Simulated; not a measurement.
# Geometry relaxation, with input and output: In26SbAs27 (part 1 of 4)

The run: geometry relaxation of In26SbAs27 (defect cell, 54 atoms in the cell). Method and program: DFT, PBE, plane-wave PAW, default files, scalar-relativistic, no spin polarisation.

The structure derives from an entry of the Crystallography Open Database. It belongs to a series of runs on one base structure; here: Sb on a In site, charge +0, ions relaxed.

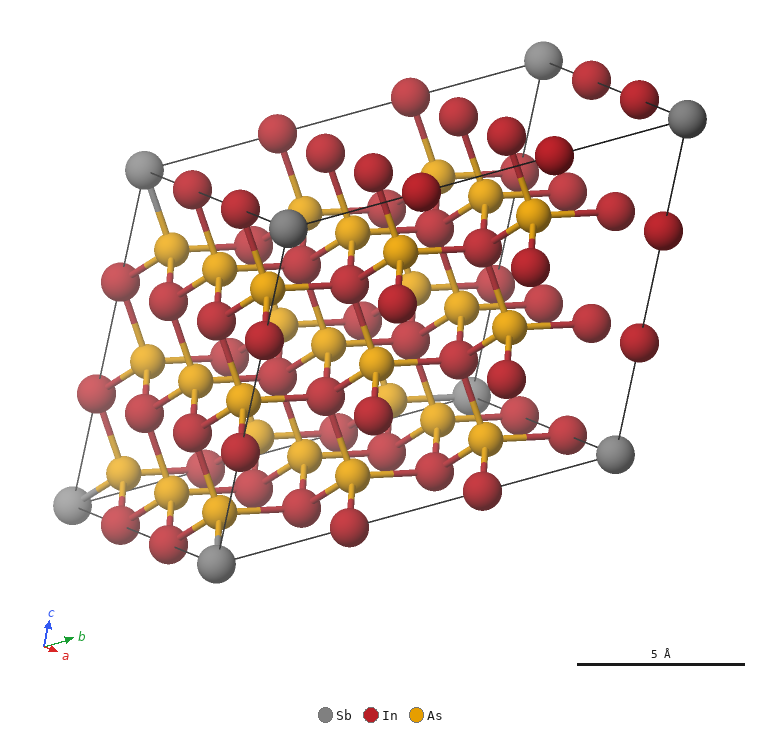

Fig. 1: The input geometry (ball-and-stick view of the cell of the calculation, seen slightly off an axis). An atom can appear more than once, as a periodic image.

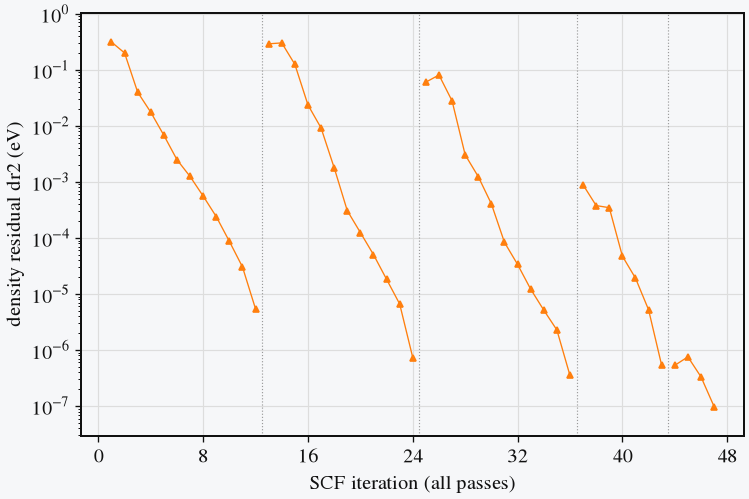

Fig. 2: Convergence of the self-consistent field: density residual dr2 against the SCF iteration. The dotted lines part the SCF passes of the relaxation: geometry steps, rejected trials and re-solves on a re-selected basis. The 5 passes take 4 to 12 iterations each, 47 in all.

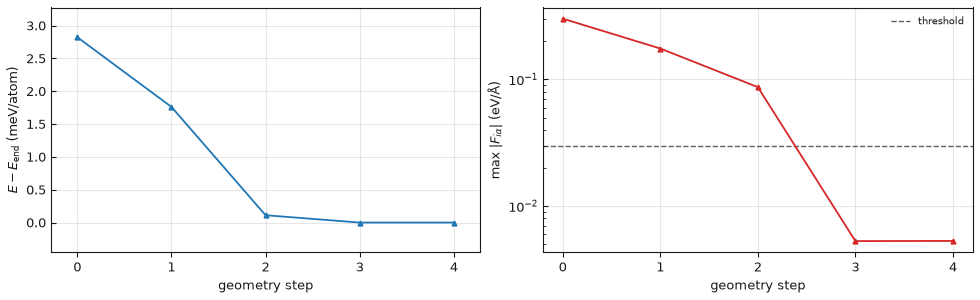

Fig. 3: Progress of the relaxation, step by step (the first geometry is step 0 here and step 1 in the log).

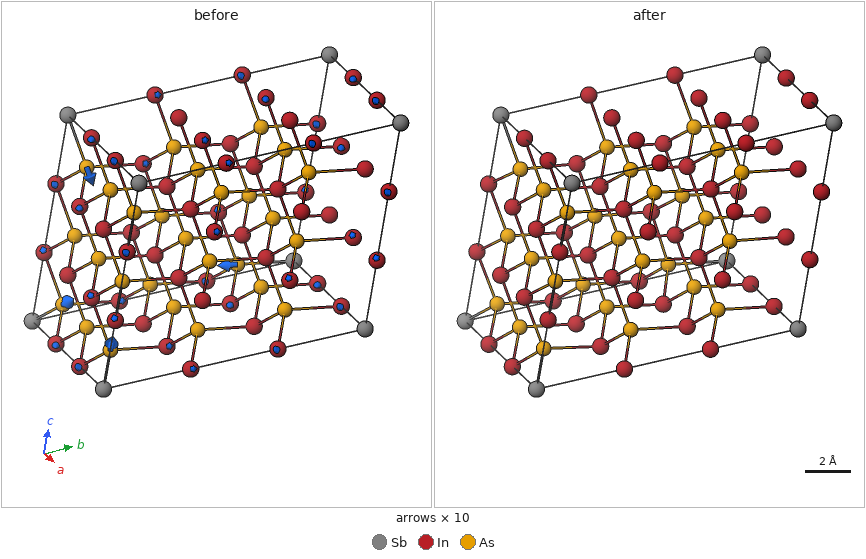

Fig. 4: Before (left) and after (right) the relaxation, at one scale (ball-and-stick view of the cell of the calculation, seen slightly off an axis). The blue arrows give the displacements, magnified 10 times. The largest moves, 0.097 Å, are those of As28, As30, As34 and As46. By element the largest moves are As 0.097 Å, In 0.033 Å. Sb stays in place. The lattice vectors keep their values. Among the contacts that change: Sb1–As28 2.614 → 2.710 Å, In10–As37 2.614 → 2.606 Å. Among the angles that change: As30–In6–As32 109.5° → 106.7°. Over 4 geometry steps the energy falls by 2.8 meV per atom. The largest force component goes from 0.3 to 0.0053 eV/Å. (Atoms are counted from 1 in the order of the input.)

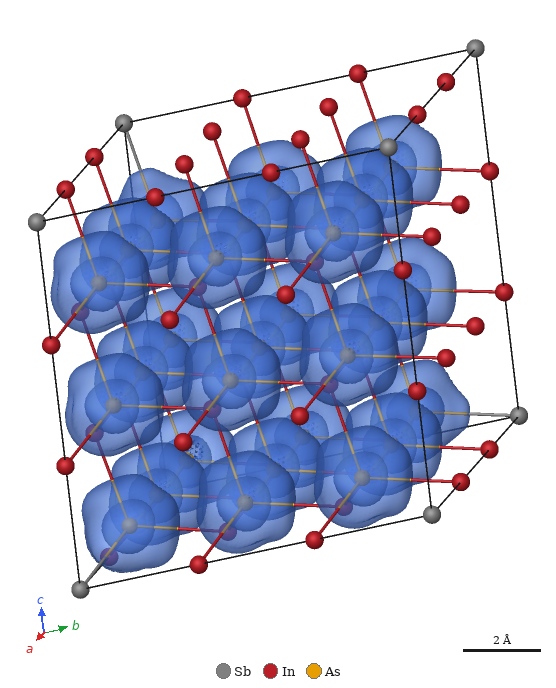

Fig. 5: Isosurface of the electron localisation function at 0.6 (blue), seen slightly off an axis. Core shells and regions of very low density are left out. Sticks mark near contacts. The outline is the calculation cell. Values along some short contacts: In–As (2.61 Å): the ELF peaks at about 0.75 between the atoms. Sb–As (2.71 Å): the ELF is about 0.65 at the midpoint. The fields are those of the smooth PAW valence density.

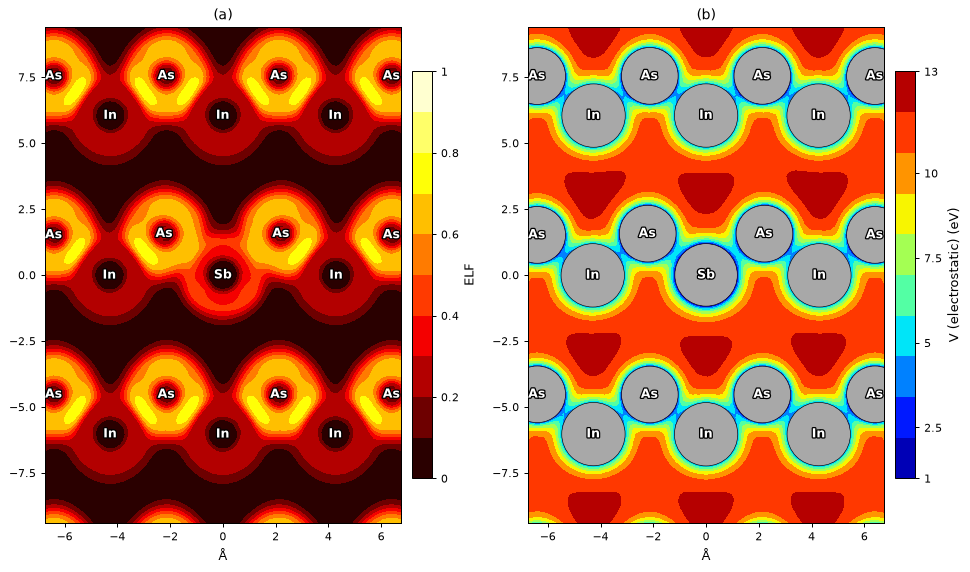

Fig. 6: (a) ELF; (b) electrostatic potential (local pseudopotential plus Hartree) felt by an electron on the (011̄) plane of the calculation cell. Grey discs, where drawn, cover atomic cores. The section cuts through Sb, In and As sites. Sb–As (2.71 Å): the ELF is about 0.65 at the midpoint. Outside the cores the potential energy rises away from the atoms and is highest about 2.6 Å from the nearest atoms; outside the discs it spans about 11 eV, and its zero is arbitrary.

The input and output of the run follow.

Input file
```yaml
crystal:
  lattice:
    - [0.0, 9.054, 9.054]
    - [9.054, 0.0, 9.054]
    - [9.054, 9.054, 0.0]
  atoms:
    - { symbol: Sb, position: [0.0, 0.0, 0.0] }
    - { symbol: In, position: [0.0, 0.0, 0.3333333333] }
    - { symbol: In, position: [0.0, 0.0, 0.6666666667] }
    - { symbol: In, position: [0.0, 0.3333333333, 0.0] }
    - { symbol: In, position: [0.0, 0.3333333333, 0.3333333333] }
    - { symbol: In, position: [0.0, 0.3333333333, 0.6666666667] }
    - { symbol: In, position: [0.0, 0.6666666667, 0.0] }
    - { symbol: In, position: [0.0, 0.6666666667, 0.3333333333] }
    - { symbol: In, position: [0.0, 0.6666666667, 0.6666666667] }
    - { symbol: In, position: [0.3333333333, 0.0, 0.0] }
    - { symbol: In, position: [0.3333333333, 0.0, 0.3333333333] }
    - { symbol: In, position: [0.3333333333, 0.0, 0.6666666667] }
    - { symbol: In, position: [0.3333333333, 0.3333333333, 0.0] }
    - { symbol: In, position: [0.3333333333, 0.3333333333, 0.3333333333] }
    - { symbol: In, position: [0.3333333333, 0.3333333333, 0.6666666667] }
    - { symbol: In, position: [0.3333333333, 0.6666666667, 0.0] }
    - { symbol: In, position: [0.3333333333, 0.6666666667, 0.3333333333] }
    - { symbol: In, position: [0.3333333333, 0.6666666667, 0.6666666667] }
    - { symbol: In, position: [0.6666666667, 0.0, 0.0] }
    - { symbol: In, position: [0.6666666667, 0.0, 0.3333333333] }
    - { symbol: In, position: [0.6666666667, 0.0, 0.6666666667] }
    - { symbol: In, position: [0.6666666667, 0.3333333333, 0.0] }
    - { symbol: In, position: [0.6666666667, 0.3333333333, 0.3333333333] }
    - { symbol: In, position: [0.6666666667, 0.3333333333, 0.6666666667] }
    - { symbol: In, position: [0.6666666667, 0.6666666667, 0.0] }
    - { symbol: In, position: [0.6666666667, 0.6666666667, 0.3333333333] }
    - { symbol: In, position: [0.6666666667, 0.6666666667, 0.6666666667] }
    - { symbol: As, position: [0.0833333333, 0.0833333333, 0.0833333333] }
    - { symbol: As, position: [0.0833333333, 0.0833333333, 0.4166666667] }
    - { symbol: As, position: [0.0833333333, 0.0833333333, 0.75] }
    - { symbol: As, position: [0.0833333333, 0.4166666667, 0.0833333333] }
    - { symbol: As, position: [0.0833333333, 0.4166666667, 0.4166666667] }
    - { symbol: As, position: [0.0833333333, 0.4166666667, 0.75] }
    - { symbol: As, position: [0.0833333333, 0.75, 0.0833333333] }
    - { symbol: As, position: [0.0833333333, 0.75, 0.4166666667] }
    - { symbol: As, position: [0.0833333333, 0.75, 0.75] }
    - { symbol: As, position: [0.4166666667, 0.0833333333, 0.0833333333] }
    - { symbol: As, position: [0.4166666667, 0.0833333333, 0.4166666667] }
    - { symbol: As, position: [0.4166666667, 0.0833333333, 0.75] }
    - { symbol: As, position: [0.4166666667, 0.4166666667, 0.0833333333] }
    - { symbol: As, position: [0.4166666667, 0.4166666667, 0.4166666667] }
    - { symbol: As, position: [0.4166666667, 0.4166666667, 0.75] }
    - { symbol: As, position: [0.4166666667, 0.75, 0.0833333333] }
    - { symbol: As, position: [0.4166666667, 0.75, 0.4166666667] }
    - { symbol: As, position: [0.4166666667, 0.75, 0.75] }
    - { symbol: As, position: [0.75, 0.0833333333, 0.0833333333] }
    - { symbol: As, position: [0.75, 0.0833333333, 0.4166666667] }
    - { symbol: As, position: [0.75, 0.0833333333, 0.75] }
    - { symbol: As, position: [0.75, 0.4166666667, 0.0833333333] }
    - { symbol: As, position: [0.75, 0.4166666667, 0.4166666667] }
    - { symbol: As, position: [0.75, 0.4166666667, 0.75] }
    - { symbol: As, position: [0.75, 0.75, 0.0833333333] }
    - { symbol: As, position: [0.75, 0.75, 0.4166666667] }
    - { symbol: As, position: [0.75, 0.75, 0.75] }
kpoints:
  mp_grid: { grid: [2, 2, 2] }
scf:
  occupations: { method: fermi_dirac, width: 0.01 }
hamiltonian:
  xc: pbe
  pseudopotentials: { kind: paw }
output:
  forces: true
  stress: true
  populations: true
  efg:
    quadrupole_moments_barn: { Sb: -0.543, In: 0.772, As: 0.311 }
    contact_densities: true
  write_density: true
  write_potential: true
  elf: true
  volumetric_format: npy
relax:
  f_tol: 0.03
  max_steps: 40
```

Command:
```bash
dft run input.yaml --threads 4 --pin off --max-ram 8192MiB --backend cpu --events-out ev --progress --plain --runs-dir out
```

Log
```
Warning: output.stress: scf.convergence.dr2_threshold = 1e-7 eV (the SCF's general default) is looser than the 5.4e-9 eV advised for a printed stress (1e-10 eV for each atom of the cell: 54). What an SCF threshold leaves in a stress goes as its square root, and in the free energy as the threshold itself, and one threshold admits the most on a small cell: of the crystals measured, under no hybrid functional and no lock of the moments, on runs that ended without the residual-converged pass, on stresses that held no estimate of that error, the worst erred by over 100 MPa in a component at 1e-7 eV an atom and by under 5 at 1e-10. Every solve of this run answers to scf.convergence.dr2_threshold, and the tensor of one is reported: a single SCF on the reported geometry and on this run's grids (its basis.xc_grid and basis.ecutrho_ratio typed), with scf.convergence.dr2_threshold at 5.4e-9 eV or tighter, prints it and tightens no other solve. Else set scf.convergence.dr2_threshold to 5.4e-9 eV or tighter. The threshold is an SCF's pass mark: one that does not reach it within its budget of iterations ends unconverged, or closes short of it on a stop that the run arms, and scf.convergence.dr2_threshold's page says what that costs each kind of run
In, Sb: output.efg is read without spin–orbit coupling, which moves field gradients at and beside such atoms by some per cent and up to a factor of two; PAW files take it under magnetization.noncollinear and magnetization.spin_orbit
Engine: dft, aarch64-unknown-linux-gnu
Pseudopotentials: kind: paw
Pseudopotential: Sb, paw, valence charge 15, recommended cutoff 420 eV (normal), Sb.paw
Pseudopotential: In, paw, valence charge 13, recommended cutoff 420 eV (normal), In.paw
Pseudopotential: As, paw, valence charge 15, recommended cutoff 420 eV (normal), As.paw
Functional definition: PBE
  parameter kappa = 0.804
  parameter beta = 0.06672455060314922
  exchange = pbe_x(kappa = kappa, mu = beta*pi^2/3)
  correlation = pbe_c(beta = beta)
Crystal: 54 atoms, lattice volume = 1484.402 Å³
Basis set: ecut = 420 eV, 29003 PW (Γ), exchange–correlation on 180×180×180 points (8 copies of the dense FFT grid, shifted against one another)
Bands: 455, of which v1, the nominal top of the filled ones, is band 379 counted from 1 (378 counted from 0)
Symmetry: 24 space group operations
Space group: F-43m (ITA 216), of the structure as read, at distance tolerance 1.1e-4 Å
k-points: 3 of 8
Non-local potential: Sb, projectors of the file, l = 0: 2, l = 1: 2, l = 2: 2, l = 3: 2
Non-local potential: In, projectors of the file, l = 0: 2, l = 1: 2, l = 2: 2, l = 3: 2
Non-local potential: As, projectors of the file, l = 0: 2, l = 1: 2, l = 2: 3, l = 3: 1
PAW form: soft (Blöchl's): semilocal exchange-correlation on the pseudo side does not see the compensation charge
PAW one-centre angular grid: Sb, 590 points (default); XC on 64 Gauss nodes
PAW one-centre angular grid: In, 590 points (default); XC on 64 Gauss nodes
PAW one-centre angular grid: As, 590 points (default); XC on 64 Gauss nodes
Initial density: superposition of atomic densities (neutral atoms: chi_scale 0, normalization atom), corrected by the library's trained network
Initial wavefunctions: pseudopotential atomic-orbital guess
Functional: x = pbe(κ = 0.804, μ = 0.2195149727645171), c = pbe(β = 0.06672455060314922)
SCF iter   1: F=—  HF=-283153.672872 eV  |F-HF|=—  |Δ(HF+E_count)|=         —  Δρ=2.34e-3  dr2=3.13e-1  ethr=1.77e-3  ⟨swp⟩=6.0  Hψ=5189  notcnv=0  defer=39
preconditioner: auto → LDOS  [insulator: Δε(μ)=0.042 eV  Ē_g=13.720 eV  σ=0.010 eV  W_gap=0.62  n_scr=338 (ndim 8)  ℏωp=21.1 eV  f_vac=0.103  D(μ)=19.09/eV (n_scr^D=88)  ε∞_Penn≈3.4  β→1.0]
SCF iter   2: F=—  HF=-283153.634146 eV  |F-HF|=—  |Δ(HF+E_count)|=   3.87e-2  Δρ=2.10e-3  dr2=2.00e-1  ethr=4.13e-5  ⟨swp⟩=3.0  Hψ=2189  notcnv=0  defer=210
SCF iter   3: F=—  HF=-283153.585500 eV  |F-HF|=—  |Δ(HF+E_count)|=   4.86e-2  Δρ=7.00e-4  dr2=3.99e-2  ethr=2.63e-5  ⟨swp⟩=3.0  Hψ=1987  notcnv=0  defer=210
SCF iter   4: F=—  HF=-283153.581919 eV  |F-HF|=—  |Δ(HF+E_count)|=   3.58e-3  Δρ=4.52e-4  dr2=1.75e-2  ethr=5.26e-6  ⟨swp⟩=2.3  Hψ=2035  notcnv=0  defer=210
SCF iter   5: F=—  HF=-283153.580898 eV  |F-HF|=—  |Δ(HF+E_count)|=   1.02e-3  Δρ=2.86e-4  dr2=6.79e-3  ethr=2.32e-6  ⟨swp⟩=2.0  Hψ=1751  notcnv=0  defer=210
SCF iter   6: F=—  HF=-283153.580173 eV  |F-HF|=—  |Δ(HF+E_count)|=   7.25e-4  Δρ=2.01e-4  dr2=2.49e-3  ethr=8.96e-7  ⟨swp⟩=2.0  Hψ=1608  notcnv=0  defer=210
SCF iter   7: F=—  HF=-283153.579973 eV  |F-HF|=—  |Δ(HF+E_count)|=   2.00e-4  Δρ=1.58e-4  dr2=1.25e-3  ethr=3.29e-7  ⟨swp⟩=2.0  Hψ=1380  notcnv=0  defer=210
SCF iter   8: F=—  HF=-283153.579852 eV  |F-HF|=—  |Δ(HF+E_count)|=   1.21e-4  Δρ=1.18e-4  dr2=5.59e-4  ethr=1.65e-7  ⟨swp⟩=2.0  Hψ=1405  notcnv=0  defer=210
SCF iter   9: F=—  HF=-283153.579761 eV  |F-HF|=—  |Δ(HF+E_count)|=   9.11e-5  Δρ=8.43e-5  dr2=2.40e-4  ethr=7.37e-8  ⟨swp⟩=2.0  Hψ=1405  notcnv=0  defer=210
SCF iter  10: F=—  HF=-283153.579718 eV  |F-HF|=—  |Δ(HF+E_count)|=   4.35e-5  Δρ=5.52e-5  dr2=8.70e-5  ethr=3.16e-8  ⟨swp⟩=2.0  Hψ=1891  notcnv=0  defer=210
SCF iter  11: F=—  HF=-283153.579709 eV  |F-HF|=—  |Δ(HF+E_count)|=   9.31e-6  Δρ=3.24e-5  dr2=3.04e-5  ethr=1.15e-8  ⟨swp⟩=2.0  Hψ=1545  notcnv=0  defer=210
SCF iter  12: F=-283153.579701 eV  HF=-283153.579704 eV  |F-HF|=3.47e-6  |Δ(HF+E_count)|=   4.32e-6  Δρ=1.39e-5  dr2=5.40e-6  ethr=2.97e-9  ⟨swp⟩=9.7  Hψ=11015  notcnv=0
SCF 1 converged in 12 iterations: F = -283153.579701 eV  dr2 = 5.40e-6
  greatest PAW one-centre occupation: 0.999 electrons in one spin orbital (limit 2), on the As atom at site 33 (counted from 0), in its partial waves of l = 2
relax step   1: F+E_penalty+E_count = -283153.57970080 eV  Δ(F+E_penalty+E_count) = +0.000e0 eV  max|allowed force component| = 3.025e-1 eV/Å  Δτ_max = 0.0000 Å  (12 SCF iters, dr2 threshold 2.25e-5 eV, accepted)
Initial density: handed on by an earlier stage of this run
Initial wavefunctions: those handed on with the density
iter 1 solved again at ethr=3.81e-5 eV; its pass at ethr=3.10e-3 eV (dr2=2.89e-1 eV) is discarded
```

Cost: a run of the calculation behind this (54 atoms in its input) took 7 min of wall time on 4 threads of Arm Neoverse V1, with a peak memory of 4.7 GiB. The host was shared, and the program was a development build.
